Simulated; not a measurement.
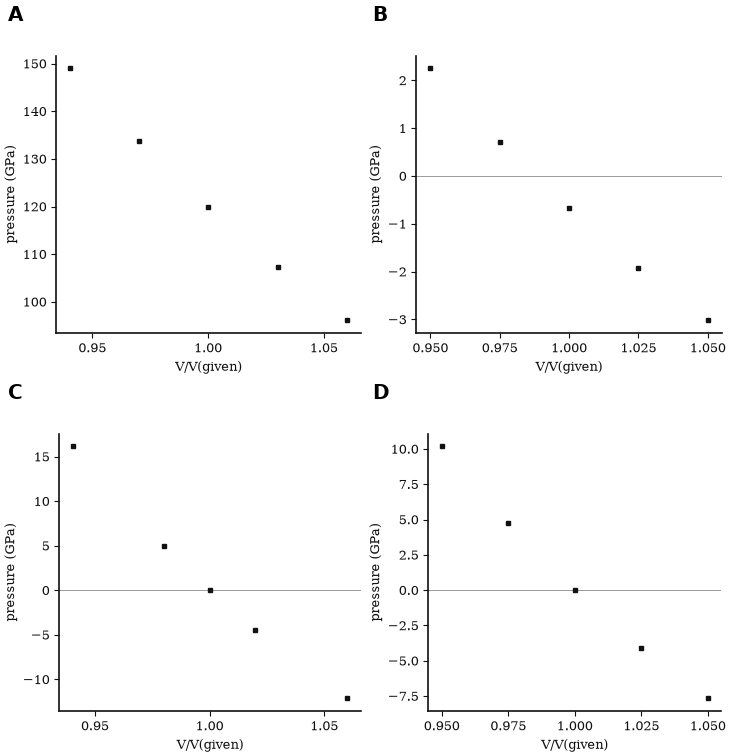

Each panel shows the pressure against V/V(given) for one of these solids: CuO, Fm-3m (No. 225), 9.6 Å³/atom; HfC, Fm-3m (No. 225), 12.6 Å³/atom; Sc, P6_3/mmc (No. 194), 25.0 Å³/atom; TiB, F-43m (No. 216), 9.3 Å³/atom.

Computed with an electronic-structure code: periodic Kohn-Sham DFT of a crystal at fixed atoms, scaled to the stated factor times the given cell; pressure positive in compression. Level: PBE.

Which panel belongs to which solid?

A is TiB (pressure from 96.1 GPa to 149.0 GPa); B is Sc (pressure from −3.021 GPa to 2.255 GPa); C is HfC (pressure from −12.1 GPa to 16.2 GPa); D is CuO (pressure from −7.7 GPa to 10.2 GPa).

For HfC, limits of the calculation: no spin-orbit coupling on heavy atoms.

For Sc, limits of the calculation: no gap: field gradients move with the k mesh; the atomic fractions, and in a volume scan the shape, are frozen while scaling, which makes layered, chain and framework solids too stiff.

For TiB, limits of the calculation: cell far from its zero-pressure volume; the volumes run don't bracket the minimum of the energy, so any equilibrium value is extrapolated.

Time and hardware: 20 timed runs behind this (inputs of 2 atoms) took 1.8 to 15 s of wall time each (median 2.1 s), on one thread of AMD EPYC 9R45 (Zen 5), where recorded. Some hosts were shared with other jobs. The program was a development build.
